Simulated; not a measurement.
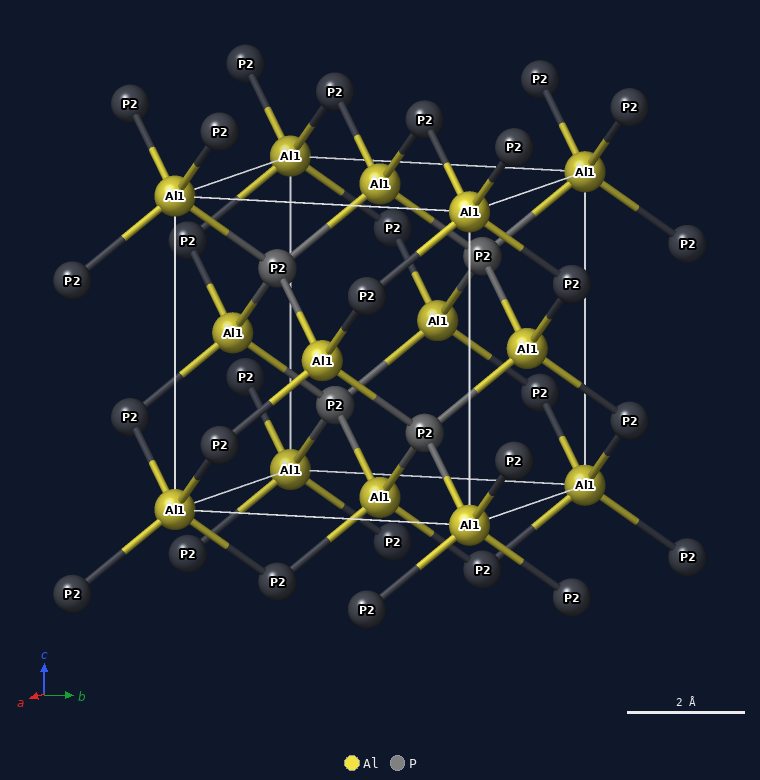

Figure 1. The structure as given in the input (ball-and-stick view of the cell 4 times as large as that of the calculation, set on its symmetry axes, seen slightly off an axis; neighbours outside the cell are drawn fainter; atoms are numbered from 1 in the order of the input). Near neighbours in the crystal (not all of them lie inside the picture): Al has 4 P at 2.35 Å; P has 4 Al at 2.35 Å.

# Two runs on AlP

System: AlP (F-43m, 2 atoms in the cell).
Method of run 1: DFT LDA, scalar-relativistic, plane waves, PAW, no spin polarisation.

The structure derives from an entry of the Crystallography Open Database. Text and figures count atoms from 1; the logs count them from 0 in places.

### Input, run 1
```yaml
crystal:
  lattice:
    - [0.0, 2.7169780668, 2.7169780668]
    - [2.7169780668, 0.0, 2.7169780668]
    - [2.7169780668, 2.7169780668, 0.0]
  atoms:
    - { symbol: Al, position: [0.0, 0.0, 0.0] }
    - { symbol: P, position: [0.75, 0.75, 0.75] }
basis:
  ecutwfc: 420
kpoints:
  mp_grid: { grid: [8, 8, 8] }
hamiltonian:
  xc: lda
scf:
  occupations: { method: fixed }
output:
  forces: true
  stress: true
  eigenvalues: true
relax:
  adjacent_minimum: "off"
  f_tol: 0.001
  max_steps: 60
  cell: { stress_tol: 0.02, p_target: 16.0 }
```

Launched with:
```bash
dft run input.yaml --threads 1 --pin off --max-ram 3072MiB --backend cpu --events-out ev --progress --plain --runs-dir out
```

Hardware: 1 thread of Arm Neoverse V2, 24 GiB of memory available, shared host.

### Output, shortened to warnings, some set-up lines, iterations and results (run 1)
```
Basis set: ecut = 420 eV, 749 PW (Γ)
Symmetry: 24 space group operations
k-points: 29 of 512 (time reversal used)
Initial density: superposition of atomic densities (neutral atoms: chi_scale 0, normalization atom), corrected by the library's trained network
[...]
SCF iter   1: F=—  HF=-1240.043648 eV  |F-HF|=—  |Δ(HF+E_count)|=         —  Δρ=4.28e-3  dr2=7.29e-3  ethr=1.77e-3  ⟨swp⟩=5.3  Hψ=1703  notcnv=0  defer=51
SCF iter   2: F=—  HF=-1240.041558 eV  |F-HF|=—  |Δ(HF+E_count)|=   2.09e-3  Δρ=1.93e-3  dr2=8.98e-4  ethr=9.12e-5  ⟨swp⟩=2.7  Hψ=590  notcnv=0  defer=52
SCF iter   3: F=—  HF=-1240.041354 eV  |F-HF|=—  |Δ(HF+E_count)|=   2.04e-4  Δρ=4.91e-4  dr2=8.30e-5  ethr=1.12e-5  ⟨swp⟩=2.6  Hψ=361  notcnv=0  defer=52
SCF iter   4: F=—  HF=-1240.041342 eV  |F-HF|=—  |Δ(HF+E_count)|=   1.22e-5  Δρ=3.20e-5  dr2=3.84e-7  ethr=1.04e-6  ⟨swp⟩=2.1  Hψ=322  notcnv=0  defer=49
SCF iter   5: F=-1240.041342 eV  HF=-1240.041342 eV  |F-HF|=1.53e-8  |Δ(HF+E_count)|=   1.46e-7  Δρ=9.00e-6  dr2=2.54e-8  ethr=4.80e-9  ⟨swp⟩=2.1  Hψ=352  notcnv=0  defer=48
[... 34 lines ...]
SCF iter   3: F=—  HF=-1239.815382 eV  |F-HF|=—  |Δ(HF+E_count)|=  1.98e-10  Δρ=4.62e-7  dr2=5.73e-11  ethr=5.78e-12  ⟨swp⟩=2.1  Hψ=343  notcnv=0  defer=50
SCF iter   4: F=—  HF=-1239.815382 eV  |F-HF|=—  |Δ(HF+E_count)|=  2.66e-11  Δρ=1.44e-7  dr2=9.70e-12  ethr=1.00e-12  ⟨swp⟩=2.1  Hψ=347  notcnv=0  defer=50
SCF iter   5: F=-1239.815382 eV  HF=-1239.815382 eV  |F-HF|=1.59e-12  |Δ(HF+E_count)|=  3.41e-12  Δρ=7.44e-8  dr2=2.48e-12  ethr=1.00e-12  ⟨swp⟩=9.9  Hψ=1713  notcnv=0
SCF 7 converged in 5 iterations: F = -1239.815382 eV  dr2 = 2.48e-12
relax step   7: F+E_penalty+E_count = -1239.81538179 eV  Δ(F+E_penalty+E_count) = -7.640e-11 eV  max|allowed force component| = 2.776e-17 eV/Å  Δτ_max = 0.0000 Å  P = +16.001 …
basis re-selected at this cell: Δ(F+E_penalty+E_count) = -7.640e-11 eV, ΔP = -0.000 GPa vs the last step (what re-selecting the basis moved, of the pressure what is left beyond the Pulay correction that the steps carried, after the strain that the cell walked since its last selection, with what the …
SCF converged after 5 iterations
Free energy (F): -1239.815382 eV
Harris-Foulkes:  -1239.815382 eV  (|F-HF|=1.59e-12)
Internal energy: -1239.815382 eV  (E = F + TS)
E sigma→0 (E₀):  -1239.815382 eV
Fermi energy:    6.405999 eV
--- Per-component energies (eV) ---
  E_band       = 12.514169
  E_kinetic    = 99.285793
  E_local      = -73.177931  (includes V_loc(G=0)·N_el)
  E_nonlocal   = 48.320113
  E_hartree    = 22.118101
  E_xc         = -102.903502
  E_vxc        = -93.134563  (∫ρ·V_xc dr)
  E_paw        = -984.231651  (= ΣΔE_a)
  E_vpaw       = -13.015439  (= ΣTr[D̂ρ^β])
  E_aug_tail   = -0.000002  (compensation charges beyond the density's cutoff)
  E_ewald      = -249.399371
  E_core_change = 0.173068  (= ΣΔE_core)
  E_smearing   = -0.000000  (= −TS)
  E_closure    = -0.000000  (closes the sum)
  Σ components = -1239.815382   (vs F -1239.815382, Δ=0.00e0)
--- Forces (eV/Å), atoms counted from 1 ---
  atom   1  Al     0.00000000     0.00000000     0.00000000
  atom   2  P      0.00000000    -0.00000000    -0.00000000
  max |Σ_I F_I| component: 5.55e-17 eV/Å
--- Stress (GPa, compression-positive) ---
       16.000691       0.000000      -0.000000
       -0.000000      16.000691       0.000000
       -0.000000       0.000000      16.000691
  P = ⅓ Tr σ = 16.0007 GPa (160.007 kbar)
--- Relaxed structure (5 steps of the walk, 5 accepted, 2 SCFs on fresh bases) ---
  F+E_penalty+E_count = -1239.81538179 eV   max|allowed force component| = 2.776e-17 eV/Å   (the final SCF, on the basis selected at the relaxed cell)
  cell:  # Å, volume = 35.0451 Å³
    - [-8.662132455922502e-33, 2.5973612225137916, 2.5973612225137916]
    - [2.5973612225137916, 1.329892100585749e-32, 2.5973612225137916]
    - [2.5973612225137916, 2.5973612225137916, 1.717140375085814e-32]
  atoms:
    - { symbol: Al, position: [2.0970146287768966e-33, -2.179713797235704e-33, -2.073386294931523e-33] }
    - { symbol: P, position: [0.75, 0.75, 0.75] }
```

The input of run 2 differs as follows (lines with − go, lines with + come):
```diff
+  ecutrho_ratio: 8
+  dispersion: d4
```

Predict how the results change.

The total energies belong to different models, so their difference says nothing on which is more stable or more accurate. The gap on the mesh goes from 1.12 to 1.07 eV. The volume per atom goes from 17.52 to 17.13 Å³. The SCF takes 31 iterations over all geometry steps against 30.

### Output, shortened to warnings, some set-up lines, iterations and results (run 2)
```
Warning: the engine holds no damping parameters fitted to this dispersion correction and functional, so the run takes those fitted to pbe (hamiltonian.dispersion, under Limitations)
Basis set: ecut = 420 eV, 749 PW (Γ)
Symmetry: 24 space group operations
k-points: 29 of 512 (time reversal used)
Initial density: superposition of atomic densities (neutral atoms: chi_scale 0, normalization atom), corrected by the library's trained network
[...]
SCF iter   1: F=—  HF=-1240.705160 eV  |F-HF|=—  |Δ(HF+E_count)|=         —  Δρ=4.28e-3  dr2=7.29e-3  ethr=1.77e-3  ⟨swp⟩=5.3  Hψ=1703  notcnv=0  defer=51
SCF iter   2: F=—  HF=-1240.703069 eV  |F-HF|=—  |Δ(HF+E_count)|=   2.09e-3  Δρ=1.93e-3  dr2=8.98e-4  ethr=9.12e-5  ⟨swp⟩=2.7  Hψ=590  notcnv=0  defer=52
SCF iter   3: F=—  HF=-1240.702865 eV  |F-HF|=—  |Δ(HF+E_count)|=   2.04e-4  Δρ=4.91e-4  dr2=8.30e-5  ethr=1.12e-5  ⟨swp⟩=2.6  Hψ=361  notcnv=0  defer=52
SCF iter   4: F=—  HF=-1240.702854 eV  |F-HF|=—  |Δ(HF+E_count)|=   1.17e-5  Δρ=3.20e-5  dr2=3.84e-7  ethr=1.04e-6  ⟨swp⟩=2.1  Hψ=322  notcnv=0  defer=49
SCF iter   5: F=-1240.702853 eV  HF=-1240.702853 eV  |F-HF|=1.53e-8  |Δ(HF+E_count)|=   1.46e-7  Δρ=9.00e-6  dr2=2.54e-8  ethr=4.80e-9  ⟨swp⟩=2.1  Hψ=352  notcnv=0  defer=47
[... 35 lines ...]
SCF iter   3: F=—  HF=-1240.503933 eV  |F-HF|=—  |Δ(HF+E_count)|=  2.25e-10  Δρ=4.30e-7  dr2=5.05e-11  ethr=5.98e-12  ⟨swp⟩=2.4  Hψ=345  notcnv=0  defer=48
SCF iter   4: F=—  HF=-1240.503933 eV  |F-HF|=—  |Δ(HF+E_count)|=  2.27e-11  Δρ=1.50e-7  dr2=1.01e-11  ethr=1.00e-12  ⟨swp⟩=2.0  Hψ=314  notcnv=0  defer=48
SCF iter   5: F=-1240.503933 eV  HF=-1240.503933 eV  |F-HF|=1.14e-12  |Δ(HF+E_count)|=  3.87e-12  Δρ=6.57e-8  dr2=1.86e-12  ethr=1.00e-12  ⟨swp⟩=10.2  Hψ=1731  notcnv=0
SCF 7 converged in 5 iterations: F = -1240.503933 eV  dr2 = 1.86e-12
relax step   7: F+E_penalty+E_count = -1240.50393267 eV  Δ(F+E_penalty+E_count) = -8.481e-11 eV  max|allowed force component| = 5.320e-17 eV/Å  Δτ_max = 0.0000 Å  P = +16.000 …
basis re-selected at this cell: Δ(F+E_penalty+E_count) = -8.481e-11 eV, ΔP = -0.000 GPa vs the last step (what re-selecting the basis moved, of the pressure what is left beyond the Pulay correction that the steps carried, after the strain that the cell walked since its last selection, with what the …
SCF converged after 5 iterations
Free energy (F): -1240.503933 eV
Harris-Foulkes:  -1240.503933 eV  (|F-HF|=1.14e-12)
Internal energy: -1240.503933 eV  (E = F + TS)
E sigma→0 (E₀):  -1240.503933 eV
Fermi energy:    6.657204 eV
--- Per-component energies (eV) ---
  E_band       = 14.025674
  E_kinetic    = 100.145549
  E_local      = -71.525171  (includes V_loc(G=0)·N_el)
  E_nonlocal   = 48.627906
  E_hartree    = 21.724812
  E_xc         = -103.248222
  E_vxc        = -93.560168  (∫ρ·V_xc dr)
  E_paw        = -984.350394  (= ΣΔE_a)
  E_vpaw       = -13.112063  (= ΣTr[D̂ρ^β])
  E_aug_tail   = -0.000000  (compensation charges beyond the density's cutoff)
  E_ewald      = -251.276663
  E_disp       = -0.774818  (pairwise vdW)
  E_core_change = 0.173068  (= ΣΔE_core)
  E_smearing   = -0.000000  (= −TS)
  E_closure    = 0.000000  (closes the sum)
  Σ components = -1240.503933   (vs F -1240.503933, Δ=0.00e0)
--- Forces (eV/Å), atoms counted from 1 ---
  atom   1  Al    -0.00000000    -0.00000000     0.00000000
  atom   2  P      0.00000000     0.00000000    -0.00000000
  max |Σ_I F_I| component: 7.86e-17 eV/Å
--- Stress (GPa, compression-positive) ---
       16.000015      -0.000000      -0.000000
       -0.000000      16.000015       0.000000
       -0.000000       0.000000      16.000015
  P = ⅓ Tr σ = 16.0000 GPa (160.000 kbar)
--- Relaxed structure (5 steps of the walk, 5 accepted, 2 SCFs on fresh bases) ---
  F+E_penalty+E_count = -1240.50393267 eV   max|allowed force component| = 5.320e-17 eV/Å   (the final SCF, on the basis selected at the relaxed cell)
  cell:  # Å, volume = 34.2655 Å³
    - [-8.505674789393752e-33, 2.577956293491929, 2.577956293491929]
    - [2.577956293491929, 1.1060833022966613e-32, 2.577956293491929]
    - [2.577956293491929, 2.577956293491929, 1.3451482688417224e-32]
  atoms:
    - { symbol: Al, position: [1.2528554828792958e-33, -1.0302322749299174e-33, -1.3326011096074312e-33] }
    - { symbol: P, position: [0.7500000000000001, 0.7500000000000001, 0.7500000000000001] }
```

### The two runs side by side

| quantity | run 1 | run 2 |
| --- | --- | --- |
| outcome | converged | converged |
| free energy per atom (eV) | −619.9077 | −620.2520 |
| gap on the mesh (eV) | 1.12 | 1.07 |
| pressure (GPa) | 16.00 | 16.00 |
| volume per atom (Å³) | 17.52 | 17.13 |
| largest force (eV/Å) | 0.000 | 0.000 |
| SCF iterations | 30 | 31 |
| irreducible k-points | 29 | 29 |
| wall time (shared host) | 7.3 s | 8.9 s |

For both runs: The cell was relaxed to the target pressure of the input; what is minimised is then the enthalpy E + pV. For run 2: Warnings: the dispersion correction has no parameters fitted for this combination and takes those fitted for PBE.
